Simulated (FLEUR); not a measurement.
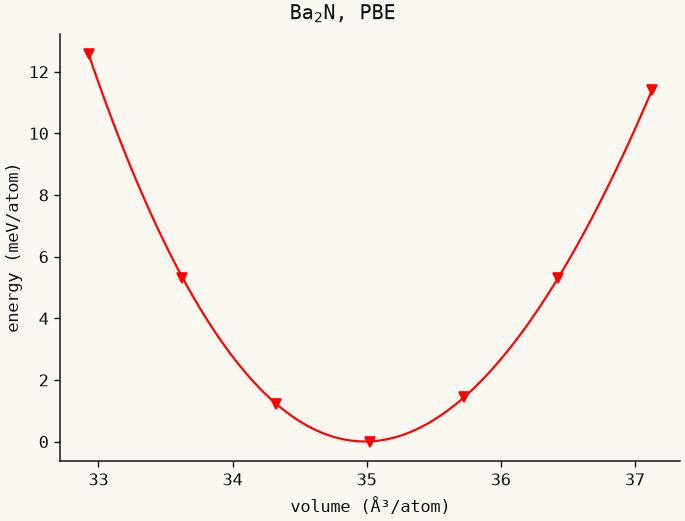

Energy against volume for Ba₂N, space group R-3m (No. 166).

A third-order Birch–Murnaghan fit gives V0 = 34.99 Å³/atom, B0 = 30.4 GPa and B′ = 3.3. The energy is 12.58 meV/atom at volume 32.93 Å³/atom and 11.42 meV/atom at 37.13 Å³/atom; the lowest computed point is at volume 35.03 Å³/atom (0.00 meV/atom).

How it was computed, with FLEUR MaX-R8.1 (later development tree): all-electron LAPW DFT, no spin polarisation; energies at scaled volumes of the given cell, shape and fractions fixed, counted from the fit's minimum, third-order Birch-Murnaghan fit. Level: PBE.

```csv
setting,value
k mesh,8×8×8
occupations,Fermi–Dirac
smearing width,0.05 eV
potentials,all electron
program settings,"basis FLAPW, kmax 3.8 1/bohr"
```

Structure:
```
CELL_PARAMETERS angstrom
2.01450 1.16307 7.47500
-2.01450 1.16307 7.47500
0.00000 -2.32614 7.47500
ATOMIC_POSITIONS crystal
Ba 0.73353 0.73353 0.73353
Ba 0.26647 0.26647 0.26647
N 0.00000 0.00000 0.00000
```

Note: shape and atomic fractions are frozen while scaling, which makes layered, chain and framework solids too stiff.
